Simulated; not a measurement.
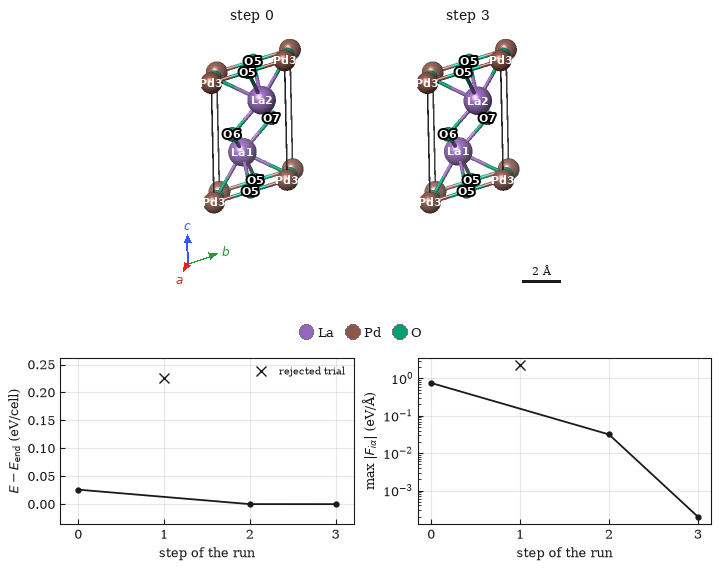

First and last geometry of a relaxation of a crystal of La2PdO4 (set up in I4/mmm), with the history of the run. The picture is a ball-and-stick view of the cell of the calculation, seen from a free direction.

The start goes back to a measured structure.

The calculation used DFT, PAW plane waves, PBE. (plane-wave cutoff 420 eV; k-point mesh 6 × 6 × 6; occupations fermi dirac; smearing width 0.1 eV; no spin polarisation; atoms relaxed in a fixed cell; at most 80 steps)

Did the run converge, and what did it change?

Answer. It converged. After 2 accepted moves (3 points after the start) the energy has fallen by 25.9 meV per cell of the calculation. Largest force component: 0.75 eV/Å at the start, 0.0002 eV/Å at the end. The line search rejected the trial step at point 1 of the run, counted from 0. The largest moves, 0.034 Å, are those of La atoms. Pd and O stay in place. The cell stays as it was. Near-neighbour distances that change, for instance: La–O 2.792 → 2.816 Å, La–O 2.418 → 2.400 Å. The space group stays I4/mmm (No. 139).

Run time: the run behind this (7 atoms in its input) took 39 s of wall time on 2 threads of Arm Neoverse V2, with a peak memory of 0.48 GiB. Launch command: `dft run input.yaml --threads 2 --pin off --max-ram 2560MiB --backend cpu --events-out ev --progress --plain --runs-dir out`. The host was shared, so the time is rough. The program was a development build.
